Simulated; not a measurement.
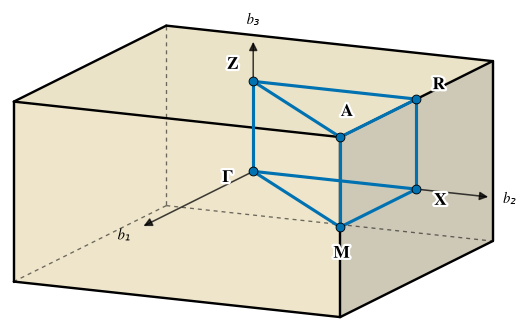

The first Brillouin zone and its special points. Crystal: SrHI, a calculation's input that goes back to an entry of the Crystallography Open Database (an earlier step may have relaxed or displaced it). Symmetry computed with spglib at a tolerance of 0.002 Å; standard conventional cell.

Space group P4/nmm, No. 129, origin choice 1; a = 4.303 Å, b = 4.303 Å, c = 8.375 Å, α = 90.00°, β = 90.00°, γ = 90.00°.

Labels and path follow the convention of Hinuma et al. (2017), as computed by seekpath; the arrows show the directions of the reciprocal primitive vectors b₁, b₂, b₃, in which coordinates are given; lengths include the factor 2π.

> List the special points with their coordinates and distances from Γ.

```json
{"point": "Γ", "k₁": "0", "k₂": "0", "k₃": "0", "length of k (1/Å)": "0.000"}
{"point": "Z", "k₁": "0", "k₂": "0", "k₃": "1/2", "length of k (1/Å)": "0.375"}
{"point": "M", "k₁": "1/2", "k₂": "1/2", "k₃": "0", "length of k (1/Å)": "1.033"}
{"point": "A", "k₁": "1/2", "k₂": "1/2", "k₃": "1/2", "length of k (1/Å)": "1.099"}
{"point": "R", "k₁": "0", "k₂": "1/2", "k₃": "1/2", "length of k (1/Å)": "0.821"}
{"point": "X", "k₁": "0", "k₂": "1/2", "k₃": "0", "length of k (1/Å)": "0.730"}
```

> What is the zone's volume?

(2π)³ over the primitive cell's volume of 155.05 Å³: 1.6 Å⁻³.

Cost: the PBE dynamics run behind this (24 atoms in its input) took 6.6 min on 4 threads of Arm Neoverse N1, with a peak memory of 2.4 GiB. Command: `dft run input.yaml --threads 4 --pin off --max-ram 4608MiB --backend cpu --events-out ev --progress --plain --runs-dir out`. The host was shared, so the time is rough. The program was a development build.
